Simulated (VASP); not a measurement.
Input of the run:

POSCAR:
```
CaHBr
1.0
    3.8580000000      0.0000000000      0.0000000000
    0.0000000000      3.8580000000      0.0000000000
    0.0000000000      0.0000000000      7.9110000000
Br Ca H
2 2 2
Direct
    0.5000000000      0.0000000000      0.3300000000
    0.0000000000      0.5000000000      0.6700000000
    0.5000000000      0.0000000000      0.8600000000
    0.0000000000      0.5000000000      0.1400000000
    0.5000000000      0.5000000000      0.0000000000
    0.0000000000      0.0000000000      0.0000000000
```

INCAR.step1:
```
SYSTEM = CaHBr
PREC = Accurate
ENCUT = 520
EDIFF = 1E-5
ISMEAR = 0
SIGMA = 0.02
LREAL = .False.
LASPH = .True.
NELM = 80
ALGO = Normal
ISIF = 2
LWAVE = .True.
LCHARG = .False.
NBANDS = 27
GGA = PE
KPAR = 4
```

INCAR.step2:
```
SYSTEM = CaHBr
PREC = Accurate
ENCUT = 520
EDIFF = 1E-6
ISMEAR = 0
SIGMA = 0.02
LREAL = .False.
LASPH = .True.
NELM = 80
ALGO = Normal
ISIF = 2
LWAVE = .False.
LCHARG = .False.
GGA = PE
LHFCALC = .True.
HFSCREEN = 0.2
PRECFOCK = Fast
NBANDS = 27
ISTART = 1
KPAR = 4
```

KPOINTS:
```
Automatic mesh
0
Gamma
  4 4 2
  0 0 0
```

KPOINTS_OPT:
```
path GXMGZRAZ,XR,MA
10
line-mode
reciprocal
 0.0000000000  0.0000000000  0.0000000000  G
 0.0000000000  0.5000000000  0.0000000000  X

 0.0000000000  0.5000000000  0.0000000000  X
 0.5000000000  0.5000000000  0.0000000000  M

 0.5000000000  0.5000000000  0.0000000000  M
 0.0000000000  0.0000000000  0.0000000000  G

 0.0000000000  0.0000000000  0.0000000000  G
 0.0000000000  0.0000000000  0.5000000000  Z

 0.0000000000  0.0000000000  0.5000000000  Z
 0.0000000000  0.5000000000  0.5000000000  R

 0.0000000000  0.5000000000  0.5000000000  R
 0.5000000000  0.5000000000  0.5000000000  A

 0.5000000000  0.5000000000  0.5000000000  A
 0.0000000000  0.0000000000  0.5000000000  Z

 0.0000000000  0.5000000000  0.0000000000  X
 0.0000000000  0.5000000000  0.5000000000  R

 0.5000000000  0.5000000000  0.0000000000  M
 0.5000000000  0.5000000000  0.5000000000  A
```

System: CaHBr, space group P4/nmm, 6 atoms in the cell.

Computed with VASP 6.6.1: HSE06, VASP PAW PBE potentials, release 64 (Br, Ca_sv, H), no spin polarisation, no spin-orbit coupling, 4×4×2 k mesh, 520 eV cutoff.

What will the band structure look like? The path is Γ–X–M–Γ–Z–R–A–Z|X–R|M–A.

The material is gapped. The gap along this path is 4.88 eV and indirect, from the valence-band top at Z to the conduction-band bottom at M; the smallest direct gap is 5.32 eV, at Z. The top valence level at Z is a single band, not degenerate (spin aside). The top valence band spans 1.6 eV and the lowest conduction band 1.5 eV. The direct gaps are 6.50 eV at M, 6.35 eV at X and 5.32 eV at Z.

The PAW data sets were made with another functional. Spin-orbit coupling is left out, which matters for Br. The k mesh is thin for exact exchange.

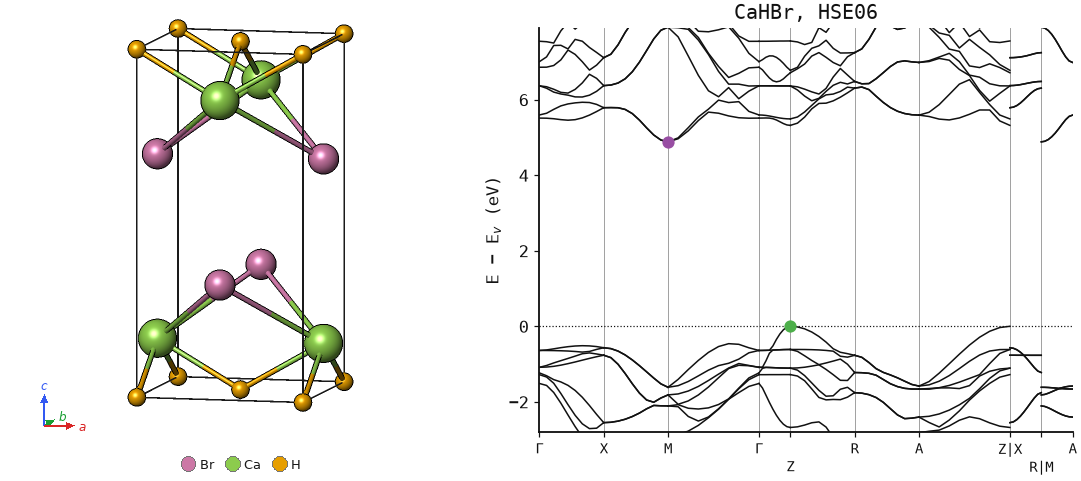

Band structure, beside the structure. Energies are counted from the top of the valence band.

The HSE06 band structure behind this (6 atoms in its input) took 16 min (wall time) on 4 MPI ranks of AMD EPYC 9R45 (Zen 5). The command was `mpirun -np 4 vasp_std > vasp.out`. The host was shared with other jobs, which can slow a run.
